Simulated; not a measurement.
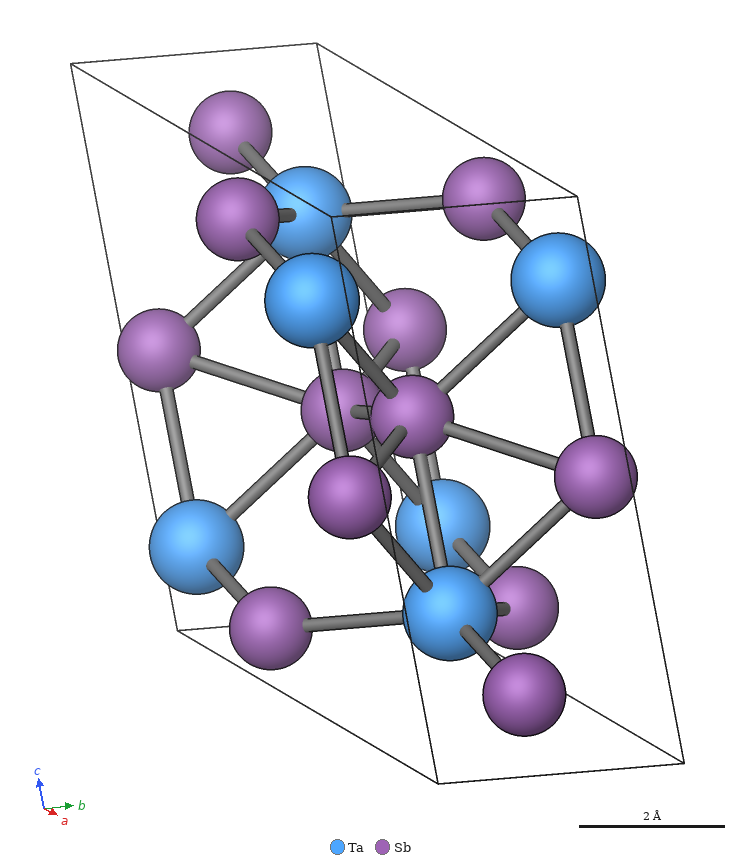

Shown here is a ball-and-stick view of the crystal, taken slightly off an axis. One conventional unit cell is outlined, and atoms on its boundary appear in each equivalent place. Cell: a = 10.23 Å, b = 3.63 Å, c = 8.28 Å, α = 90.00°, β = 120.42°, γ = 90.00°.

The cell started as a structure listed in the Materials Project. Earlier steps of the study, as a rule a relaxation of our own, may have changed the cell and positions, so they can lie some per cent off the listed ones. The program was used for an electronic-structure calculation on it.

What structure is drawn here?

Formula: TaSb₂. It belongs to space group C2/m (No. 12) and has a base-centred monoclinic lattice. The cell comprises 4 formula units: 4 Ta, 8 Sb. Counting atoms within bonding range gives coordination numbers of Ta 9 and Sb 5 to 6 (mean 5.5). Some metal-metal contacts may not be counted.

The calculation used DFT PBEsol, scalar-relativistic, plane waves, PAW, with a plane-wave cutoff of 420 eV, k-points about 0.19 Å⁻¹ apart, Gaussian smearing of 0.1 eV, no spin polarisation.

What does the calculation say: metal or gapped?

No gap: in this calculation bands cross the Fermi level.

How charged are the atoms, by the Bader scheme?

Ta +0.82 e; Sb -0.53 to -0.30 e.

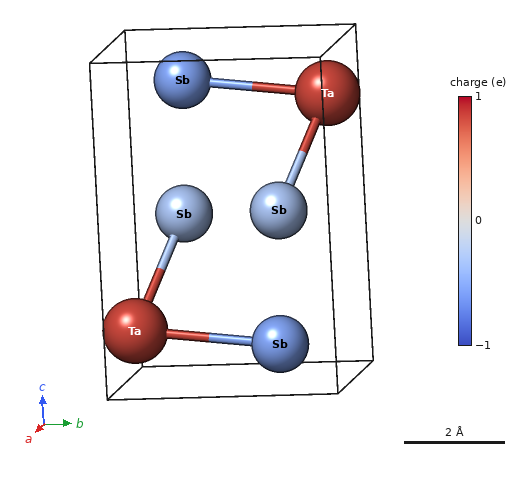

The atoms coloured by those charges. The run's cell of 6 atoms is drawn in a reduced setting, so axes and origin can differ from the first picture.

Do the forces and the stress vanish for this geometry?

Yes. All forces vanish to within 0.01 eV/Å. The pressure is 0.0 GPa, close to zero.

A run of the PBEsol single point behind this (6 atoms in its input) took 56 s on 2 threads of AMD EPYC 9R45 (Zen 5), with a peak memory of 2.3 GiB. The command was `dft run input.yaml --threads 2 --pin off --max-ram 5120MiB --backend cpu --events-out ev --progress --plain --runs-dir out`. The host was shared, so the time is rough. The program was a development build.
